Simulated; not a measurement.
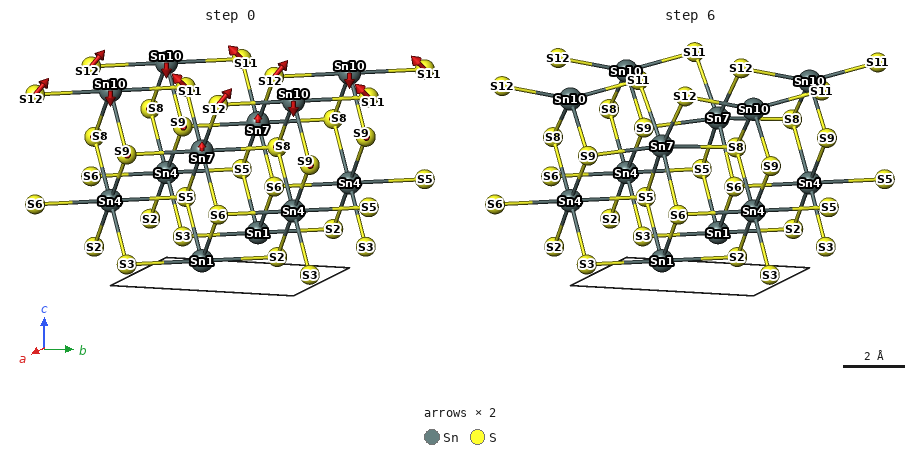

The structure of a slab of composition SnS$_{2}$ (cut from the P-3m1 phase) before (left) and after (right) a constrained relaxation, at one scale. The red arrows give the displacements, magnified 2 times.

The picture is a ball-and-stick view of the cell of the calculation, outlined in the plane, without the vacuum, seen slightly off an axis.

Case: clean slab, lower half held. The slab is the (1 1 0) face of SnS2. 6 atoms are held fixed.

Method: DFT PBE+D3(BJ), scalar-relativistic, plane waves, PAW.

The input:
```yaml
crystal:
  lattice:
    - [5.799921007, 0.0, 0.0]
    - [0.0, 6.3561786888, 0.0]
    - [0.0, 0.0, 22.5046122155]
  atoms:
    - { symbol: Sn, position: [0.0, 0.5, 0.377700354] }
    - { symbol: S, position: [0.7451440802, 0.8333333333, 0.377700354] }
    - { symbol: S, position: [0.2548559198, 0.1666666667, 0.377700354] }
    - { symbol: Sn, position: [0.0, 0.0, 0.4592334513] }
    - { symbol: S, position: [0.7451440802, 0.3333333333, 0.4592334513] }
    - { symbol: S, position: [0.2548559198, 0.6666666667, 0.4592334513] }
    - { symbol: Sn, position: [0.0, 0.5, 0.5407665487] }
    - { symbol: S, position: [0.7451440802, 0.8333333333, 0.5407665487] }
    - { symbol: S, position: [0.2548559198, 0.1666666667, 0.5407665487] }
    - { symbol: Sn, position: [0.0, 0.0, 0.622299646] }
    - { symbol: S, position: [0.7451440802, 0.3333333333, 0.622299646] }
    - { symbol: S, position: [0.2548559198, 0.6666666667, 0.622299646] }
basis:
  ecutwfc: 420
kpoints:
  mp_grid: { grid: [5, 4, 1] }
hamiltonian:
  xc: pbe
  dispersion: d3bj
scf:
  occupations: { method: gaussian, width: 0.05 }
output:
  forces: true
  eigenvalues: true
  write_density: true
  write_potential: true
  elf: true
  volumetric_format: npy
relax:
  adjacent_minimum: "off"
  f_tol: 0.03
  max_steps: 70
  constraints: [{ sites: [0, 1, 2, 3, 4, 5] }]
efield:
  axis: 3
  dipole_correction: true
  ramp_width: 0.04
```

Launched with:
```bash
dft run input.yaml --threads 4 --pin off --max-ram 10240MiB --backend cpu --events-out ev --progress --plain --runs-dir out
```

What changed between the two?

Answer. Over 5 accepted moves (6 points after the start) the energy falls by 0.648 eV per cell of the calculation. Largest force component left free by the constraints: 1.6 eV/Å at the start, 0.021 eV/Å at the end. 1 step only repeated the SCF at the same geometry. The largest moves, 0.38 Å, are those of S11 and S12. S12 goes at 47° to the normal (+c side). Largest moves by element: S 0.38 Å, Sn 0.27 Å. The lattice vectors keep their values. Some distances before and after: Sn10–S11 2.583 → 2.380 Å, S5–Sn7 2.583 → 2.700 Å, S8–Sn10 2.583 → 2.486 Å, Sn4–S8 2.583 → 2.636 Å. Among the angles between lasting bonds that change: S11–Sn10–S12 180.0° → 154.4°, S8–Sn10–S9 89.5° → 100.8°, S8–Sn10–S11 90.5° → 100.5°. The run took 36 s on 4 threads of AMD EPYC 9R45 96-Core Processor (Zen 5), with other jobs on the host, peak memory 1.7 GiB.
